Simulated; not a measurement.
A periodic structure is given below.

```
Al Cu
1.0
     2.75088    0.00000    0.00000
    -1.37544    2.38233    0.00000
     0.00000    0.00000   24.73880
Al Cu
6 6
Direct
  0.66667 0.33333 0.71343
  0.66667 0.33333 0.95324
  0.33333 0.66667 0.04676
  0.33333 0.66667 0.28657
  0.00000 0.00000 0.38009
  0.00000 0.00000 0.61991
  0.00000 0.00000 0.87316
  0.33333 0.66667 0.79351
  0.66667 0.33333 0.20649
  0.00000 0.00000 0.12684
  0.33333 0.66667 0.53983
  0.66667 0.33333 0.46017
```

Interpret the file: composition, symmetry and coordination.

The material is AlCu. The lattice is rhombohedral (trigonal R) and the space group R-3m (No. 166). Content of the cell: 6 Al, 6 Cu (Z = 6). Around each Al lie nine Al and three Cu in a distorted cuboctahedral arrangement (2.75 to 2.81 Å to Al, 2.54 Å to Cu). Each Cu atom is coordinated by nine Cu and three Al in a distorted cuboctahedral arrangement (2.53 to 2.75 Å to Cu, 2.54 Å to Al). The bonds build a three-dimensional framework.

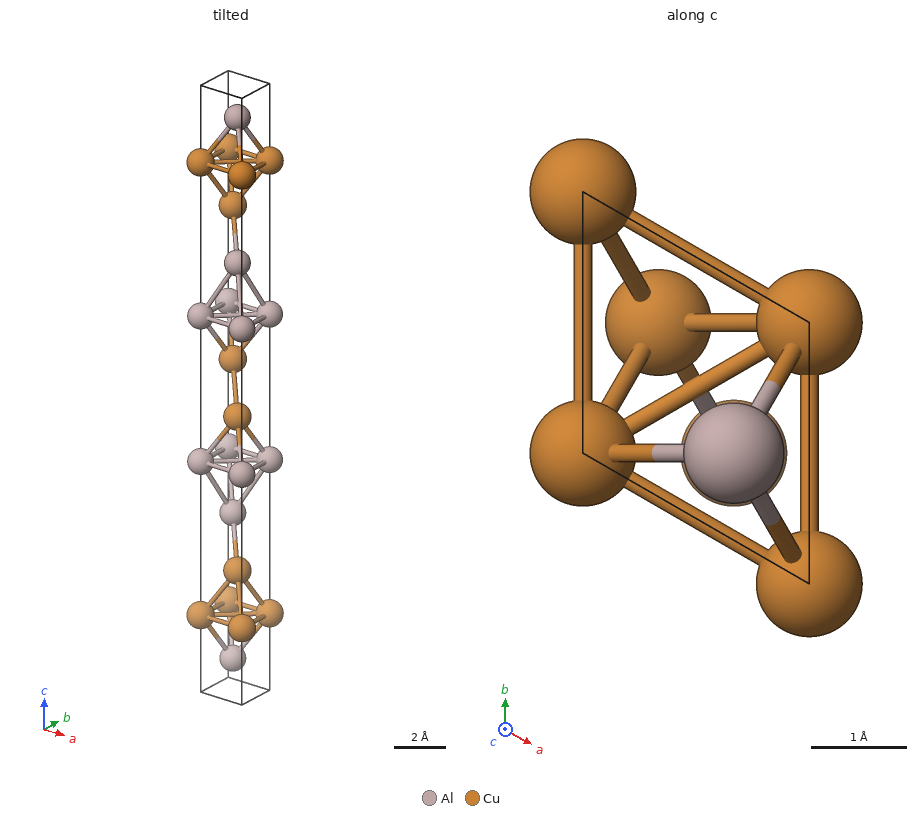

An orthographic ball-and-stick view of the structure, slightly off an axis and along the c axis. The conventional unit cell is drawn as a box.

Origin of the cell: a structure as deposited in the Crystallography Open Database, with elements exchanged, so it need not be a known form of the compound. This is the structure after a relaxation with the program, DFT r2SCAN, scalar-relativistic, plane waves, PAW.

The r2SCAN cell relaxation behind this (4 atoms in its input) needed 5.3 min (wall time) on one thread of virtual AMD Turin (Zen 5), with a peak memory of 1.2 GiB. Command: `dft run input.yaml --threads 1 --pin off --max-ram 2560MiB --backend cpu --events-out ev --progress --plain --runs-dir out`. The host was shared, and the program was a development build.
